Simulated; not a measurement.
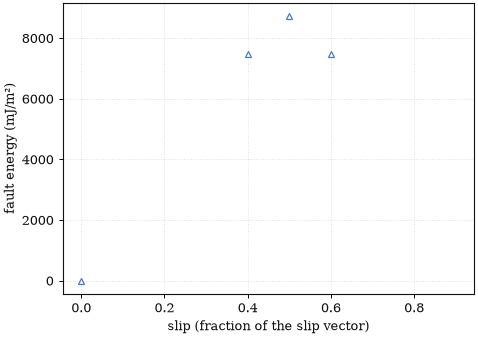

The picture above shows the fault energy against slip for TiO₂, space group I4_1/amd (No. 141).

Structure:
```xyz
12
Lattice="-3.7707 0.0000 0.0000 0.0000 -3.7707 0.0000 0.0000 0.0000 9.5463" Properties=species:S:1:pos:R:3 pbc="T T T"
Ti    0.0000    0.0000    8.3530
Ti   -1.8853   -1.8853    3.5799
Ti   -1.8853    0.0000    5.9665
Ti    0.0000   -1.8853    1.1933
O    -1.8853   -1.8853    5.5619
O    -3.7707   -3.7707    0.7887
O    -1.8853    0.0000    7.9485
O     0.0000   -1.8853    3.1753
O    -1.8853    0.0000    3.9845
O     0.0000   -1.8853    8.7576
O    -1.8853   -1.8853    1.5979
O    -3.7707   -3.7707    6.3710
```

Computed with an electronic-structure code: rigid slide of a crystal across a plane by tilting cell vector c, one fault a cell, unrelaxed, by plane-wave density functional theory with PAW datasets, free energies less that of the undisturbed cell; scalar-relativistic. Level: PBEsol, no spin polarisation.

- wave cutoff: 420 eV
- k mesh: 7×7×3
- occupations: Gaussian
- smearing width: 0.05 eV
- k shift: (0, 0, 0) (mesh steps)
- start: relaxed
- height of the cut: 0 (fraction of cell vector c)
- slip vector: (0, 1) (multiples of cell vectors a and b)

The points at slip 0.6, 0.7, 0.8 and 0.9 follow from computed ones by symmetry.

The points at slip 0.1, 0.2, 0.3, 0.7, 0.8 and 0.9 are left out of the plot. What values does the calculation give there?

```tsv
slip (fraction of the slip vector)	fault energy (mJ/m²)
0.1	740.7
0.2	2780.9
0.3	5286.2
0.7	5286.2
0.8	2780.9
0.9	740.7
```

Keep in mind: gap closes along the scan on a mesh chosen for the insulator; no spin polarisation, a magnetic state may lie lower; odd k mesh can miss points on the zone edge.

Run times: 6 of the runs behind this (PBEsol single point; inputs of 12 atoms) needed 6.5 to 18 s of wall time each (median 12 s), on 2 threads of Intel Xeon Platinum 8259CL (Skylake/Cascade Lake). Launch command: `dft run input.yaml --threads 2 --pin off --max-ram 5120MiB --backend cpu --events-out ev --progress --plain --runs-dir out`. The hosts were shared with other jobs. The program was a development build.
